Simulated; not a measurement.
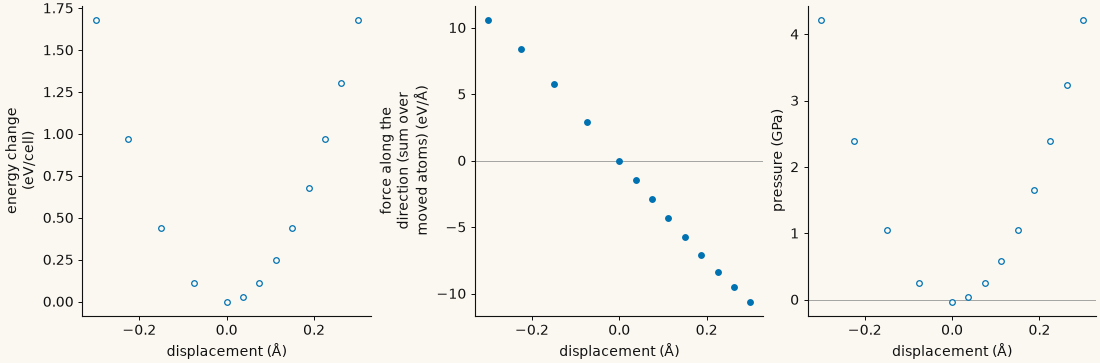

Plotted: energy change, force along the direction (sum over moved atoms) and pressure against displacement for Al₂O₃, space group P-6m2 (No. 187).

The given structure:
```
CELL_PARAMETERS angstrom
2.83811 0.00000 0.00000
-1.41905 2.45787 0.00000
0.00000 0.00000 9.33995
ATOMIC_POSITIONS crystal
Al 0.00000 0.00000 0.14696
Al 0.00000 0.00000 0.85304
O 0.33333 0.66667 0.21842
O 0.66667 0.33333 0.00000
O 0.33333 0.66667 0.78158
```

Calculation: all atoms of one element of a crystal moved along a line, all else fixed, by plane-wave density functional theory with PAW datasets, free energies less that of the undisturbed cell, pressure positive in compression; scalar-relativistic. Level: LDA, no spin polarisation.

| setting | value |
| --- | --- |
| wave cutoff | 420 eV |
| k mesh | 12×12×4 |
| occupations | Gaussian |
| smearing width | 0.05 eV |
| k shift | (0, 0, 0) (mesh steps) |
| start | relaxed |
| moved element | O |
| direction | (0, 0, 1) (Cartesian unit vector) |

The points at displacement −0.225, −0.075, 0.15 and 0.3 follow from computed ones by symmetry.

> Is the given structure stable along this path?

Yes: the energy rises on both sides of the starting structure, which is therefore a minimum along this path.

> What does the force along the direction (sum over moved atoms) do across the range?

It falls from 10.6 eV/Å at displacement −0.3000 Å to −10.6 eV/Å at 0.3000 Å, and changes sign near 0.000 Å.

The computed values:

```tsv
displacement (Å)	energy change (eV/cell)	force along the direction (sum over moved atoms) (eV/Å)	pressure (GPa)
-0.3000	1.68	10.6	4.219
-0.2250	0.97	8.4	2.383
-0.1500	0.44	5.7	1.054
-0.0750	0.11	2.9	0.243
0.0000	0.00	0.0	-0.030
0.0375	0.03	-1.5	0.038
0.0750	0.11	-2.9	0.243
0.1125	0.25	-4.4	0.582
0.1500	0.44	-5.7	1.054
0.1875	0.68	-7.1	1.655
0.2250	0.97	-8.4	2.383
0.2625	1.30	-9.5	3.236
0.3000	1.68	-10.6	4.219
```

Cost: 9 of the runs behind this (LDA single point; inputs of 5 atoms) took 6.8 to 10 s of wall time each (median 7.3 s), on one thread of Intel Xeon Platinum 8259CL (Skylake/Cascade Lake). Launch command: `dft run input.yaml --threads 1 --pin off --max-ram 2560MiB --backend cpu --events-out ev --progress --plain --runs-dir out`. The hosts were shared, so the times are rough. The program was a development build.
